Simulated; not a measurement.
Consider BiPbBrO₂.

```
Bi Pb Br O
1.0
     3.65474    0.00000    0.00000
     0.00000    3.65474    0.00000
     0.00000    0.00000   10.75269
Bi Pb Br O
2 2 2 4
Direct
  0.00000 0.00000 0.35860
  0.50000 0.50000 0.85860
  0.00000 0.00000 0.63659
  0.50000 0.50000 0.13659
  0.00000 0.00000 0.99647
  0.50000 0.50000 0.49647
  0.00000 0.50000 0.25417
  0.50000 0.00000 0.75417
  0.50000 0.00000 0.25417
  0.00000 0.50000 0.75417
```

Space group I4mm; a cell that goes back to a database of computed crystals (as listed there, or changed since), not necessarily the ambient phase; computed pressure about 43 GPa in this cell.

Computed with DFT PBEsol, scalar-relativistic, plane waves, PAW.

Q: Predict the valence pseudo-density and electron localisation function between the atoms.

A: Bi–O (2.14 Å): ρ is about 0.67 e/Å³ halfway; the ELF peaks at about 0.80 in the valence shell of O, 0.6 Å from its nucleus, and drops to about 0.25 between the two atoms: no localised pair shows between them.
Pb–O (2.22 Å): the density is about 0.56 e/Å³ at the midpoint; the ELF peaks at about 0.85 in the valence shell of O, 0.6 Å from its nucleus, and drops to about 0.20 between the two atoms.

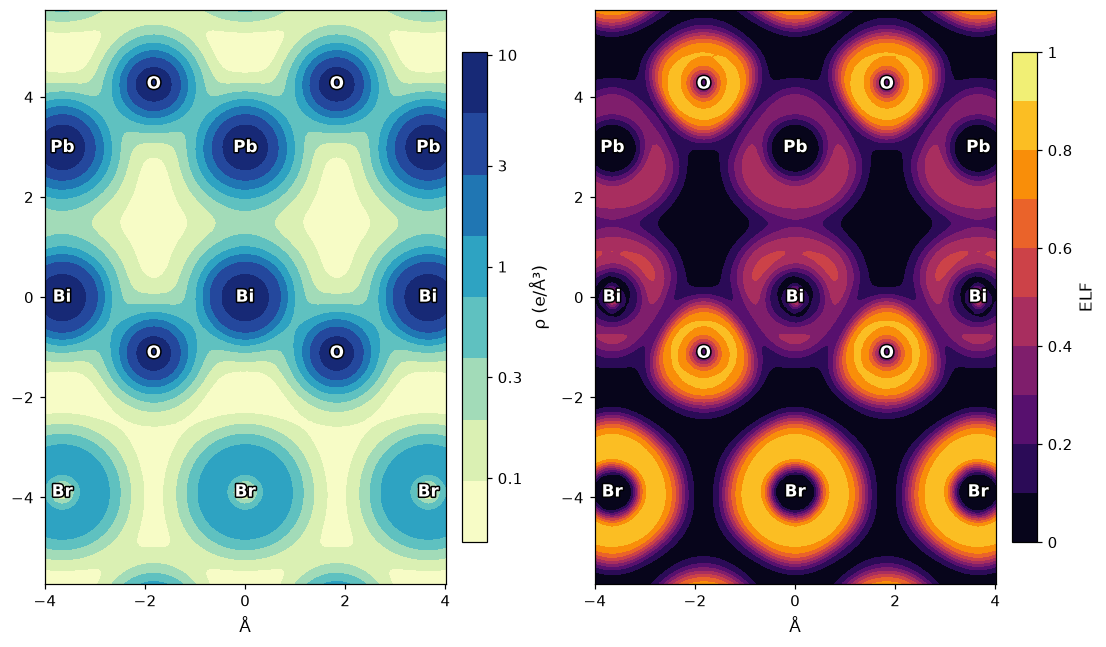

Computed valence pseudo-density and electron localisation function on the (010) plane of the conventional cell, in this order. 

A run of the PBEsol cell relaxation behind this (5 atoms in its input) took 71 s of wall time on 4 threads of Arm Neoverse N1, with a peak memory of 0.54 GiB. The command was `dft run input.yaml --threads 4 --pin off --max-ram 10240MiB --backend cpu --events-out ev --progress --plain --runs-dir out`. The host was shared with other jobs. The program was a development build.
